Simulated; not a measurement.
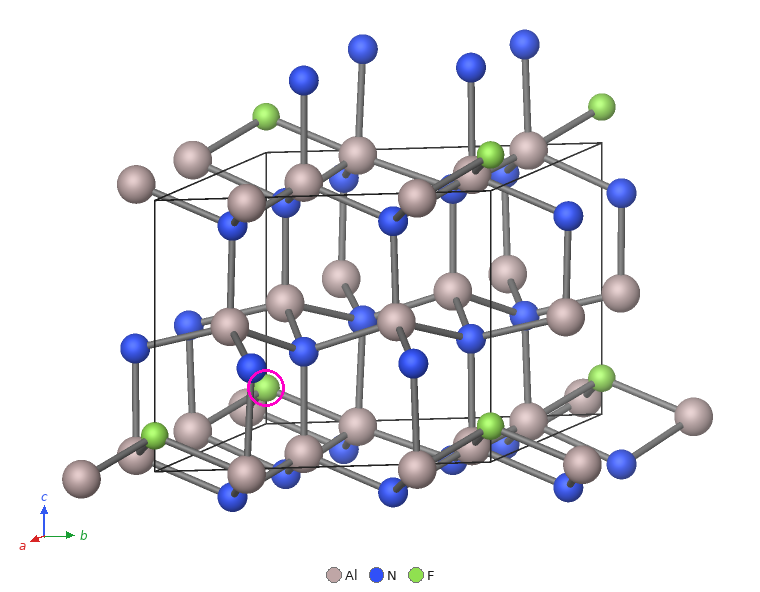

This ball-and-stick model is shown slightly off an axis. One conventional unit cell is framed, with atoms on its boundary repeated. Bonded atoms from the next cells complete the picture.

The bonds drawn are Al–F up to 2.31 Å, Al–N up to 2.35 Å (cut-off distances).

The composition is Al$_{8}$N$_{8}$F.

### Describe the coordination of N.

Each N has four Al in a distorted tetrahedral arrangement.

### Which atom does the ring mark, and what are its neighbours?

It is the only fluorine atom in the cell, bonded to three Al in a trigonal pyramidal arrangement.

### In how many dimensions do the bonds extend?

The bonds build a three-dimensional framework.

### How many atoms is each element bonded to?

Going by the bonds shown, the numbers of neighbours are Al 4 to 5 (mean 4.4).

The structure was taken from a structure listed in the Materials Project, repeated into a supercell with a point defect put in. The atoms were relaxed in a fixed cell with DFT PBE, scalar-relativistic, plane waves, PAW.

The PBE relaxation behind this (17 atoms in its input) took 11 s (wall time) on 4 threads of Arm Neoverse V1, with a peak memory of 0.5 GiB. Launch command: `dft run input.yaml --threads 4 --pin off --max-ram 8192MiB --backend cpu --events-out ev --progress --plain --runs-dir out`. The host was shared, so the time is rough. The program was a development build.
